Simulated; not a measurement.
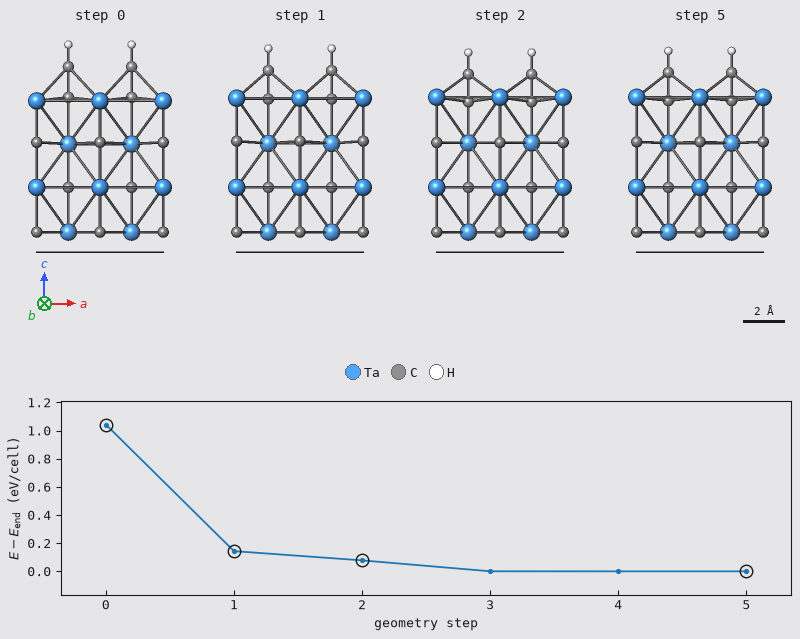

Frames of a constrained relaxation of a slab of composition Ta₄HC₅ (cut from the Fm-3m phase), marked on the history of the run. Style: ball-and-stick. Shown: the 2 × 2 repeat of the cell, outlined in the plane, without the vacuum, along the b axis.

Case: CH put at a top C site. The slab is the (1 0 0) face of TaC with CH on it. 4 atoms are held fixed.

All numbers below come from DFT PBEsol, scalar-relativistic, plane waves, PAW.

Input
```yaml
crystal:
  lattice:
    - [3.1393032032, 0.0, 0.0]
    - [0.0, 3.1393032032, 0.0]
    - [0.0, 0.0, 26.7594677495]
  atoms:
    - { symbol: Ta, position: [0.5, 0.5, 0.3176445839] }
    - { symbol: C, position: [0.0, 0.0, 0.3176445839] }
    - { symbol: Ta, position: [0.0, 0.0, 0.4005992452] }
    - { symbol: C, position: [0.5, 0.5, 0.4005992452] }
    - { symbol: Ta, position: [0.5, 0.5, 0.481049609] }
    - { symbol: C, position: [0.0, 0.0, 0.484223474] }
    - { symbol: Ta, position: [0.0, 0.0, 0.560980072] }
    - { symbol: C, position: [0.5, 0.5, 0.5676195229] }
    - { symbol: C, position: [0.5, 0.5, 0.6244218485] }
    - { symbol: H, position: [0.5, 0.5, 0.6655287947] }
basis:
  ecutwfc: 420
kpoints:
  mp_grid: { grid: [9, 9, 1] }
hamiltonian:
  xc: pbesol
scf:
  occupations: { method: gaussian, width: 0.1 }
output:
  forces: true
  eigenvalues: true
  write_density: true
  write_potential: true
  elf: true
  volumetric_format: npy
relax:
  adjacent_minimum: "off"
  f_tol: 0.03
  max_steps: 70
  constraints: [{ sites: [0, 1, 2, 3] }]
efield:
  axis: 3
  dipole_correction: true
  ramp_width: 0.04
```

Launched with:
```bash
dft run input.yaml --threads 2 --pin off --max-ram 5120MiB --backend cpu --events-out ev --progress --plain --runs-dir out
```

Describe the path.

Answer. Over 5 geometry steps the energy falls by 1.043 eV per cell of the calculation. Largest force component left free by the constraints: 4.7 eV/Å at the start, 0.011 eV/Å at the end. H10 moves most: 0.32 Å along the normal (−c). By element the largest moves are H 0.32 Å, C 0.29 Å, Ta 0.18 Å. The cell doesn't change. Near-neighbour distances that change, for instance: Ta7–C9 2.795 → 2.537 Å, Ta5–C8 2.317 → 2.113 Å, C6–Ta7 2.054 → 2.210 Å, C8–C9 1.520 → 1.392 Å. Among the angles between lasting bonds that change: Ta7–C9–Ta7 105.2° → 122.1°, Ta5–C8–Ta7 85.4° → 94.2°, Ta7–C8–C9 94.6° → 85.8°. The run took 63 s on 2 threads of Arm Neoverse V2, with other jobs on the host, peak memory 0.55 GiB. From step 0 to 1: H10 moves most (0.19 Å), energy −0.900 eV per cell of the calculation. From step 1 to 2: H10 moves most (0.20 Å), energy −65.7 meV per cell of the calculation. From step 2 to 5: C and H atoms move most (0.08 Å), energy −77.9 meV per cell of the calculation.

| step | E − E(0), meV/atom | largest force component, eV/Å |
| --- | --- | --- |
| 0 | 0.00 | 4.7097 |
| 1 | -89.97 | 1.3447 |
| 2 | -96.54 | 1.4982 |
| 3 | -104.30 | 0.1153 |
| 4 | -104.33 | 0.0331 |
| 5 | -104.33 | 0.0107 |

Limits of the set-up: the periodic images lie only 3.1 Å apart, so the values are limited by the cell's size.
